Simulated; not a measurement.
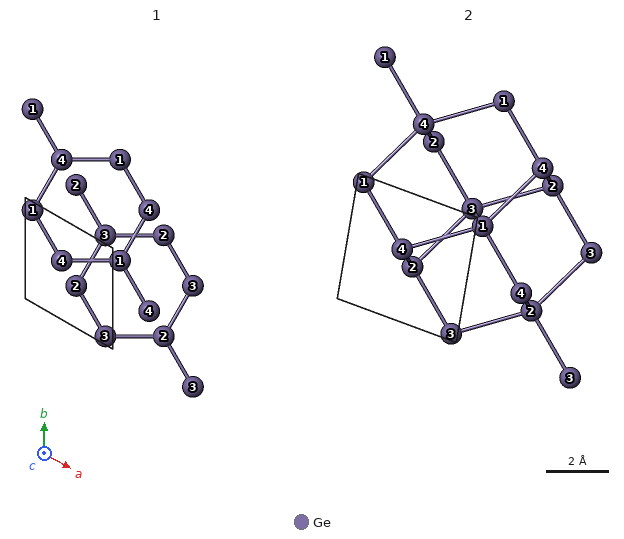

Two geometries of solid Ge (a generated structure, set up in Fmmm) (coarse preliminary run), drawn at one scale. One is the start of a relaxation, the other its converged end. Style: ball-and-stick. Shown: the cell of the calculation, repeated 2 × 2 × 1 with one cell outlined, along the c axis.

These are results of an electronic-structure code, DFT LDA, scalar-relativistic, plane waves, PAW, not measurements. Set-up: plane-wave cutoff 420 eV; k-point mesh 8 × 8 × 2; occupations gaussian; smearing width 0.1 eV; no spin polarisation; cell and atoms relaxed; force threshold 0.05 eV/Å; at most 60 steps.

Which of the two is the end point?

Answer. Structure 2 is the relaxed one. Case: C → Ge on all its sites, cell and atoms relaxed. The energy falls by 14.324 eV per cell of the calculation in 24 accepted moves (28 points after the start). Largest force component: 0.039 eV/Å at the start, 0.017 eV/Å at the end. Pressure: 92.58 GPa at the start and 0.10 GPa at the end. The line search rejected the trial step at point 12 of the run, counted from 0. The SCF was repeated 3 times at an unchanged geometry on a basis and grid sized afresh for the cell, which shifted the energy by 0.378 eV per cell of the calculation at most. The largest moves relative to the cell, 0.20 Å, are those of Ge1, Ge2, Ge3 and Ge4. Ge1 goes along [−1 1 0]. Cell: a = b 3.265 → 4.101 Å (+25.6 %), c 8.995 → 4.788 Å (−46.8 %), γ 120.0° → 100.6°. Volume −4.7 %. Near-neighbour distances that change, for instance: Ge1–Ge3 4.595 → 2.483 Å, Ge1–Ge4 1.885 → 2.700 Å, Ge1–Ge4 (another image) 1.885 → 2.499 Å. New near contacts form: Ge1–Ge3 (4.60 → 2.48 Å), Ge2–Ge4 (4.60 → 2.48 Å). Bond angles that change, for instance: Ge4–Ge1–Ge4 120.0° → 151.8°, Ge4–Ge1–Ge4 120.0° → 104.1°. The space group stays Fmmm (No. 69).

Time and hardware: the LDA cell relaxation behind this (4 atoms in its input) took 5.5 min (wall time) on one thread of Intel Xeon at 2.5 GHz (Skylake/Cascade Lake), with a peak memory of 0.42 GiB. Command: `dft run input.yaml --threads 1 --pin off --max-ram 2560MiB --backend cpu --events-out ev --progress --plain --runs-dir out`. The host was shared, so the time is rough. The program was a development build.
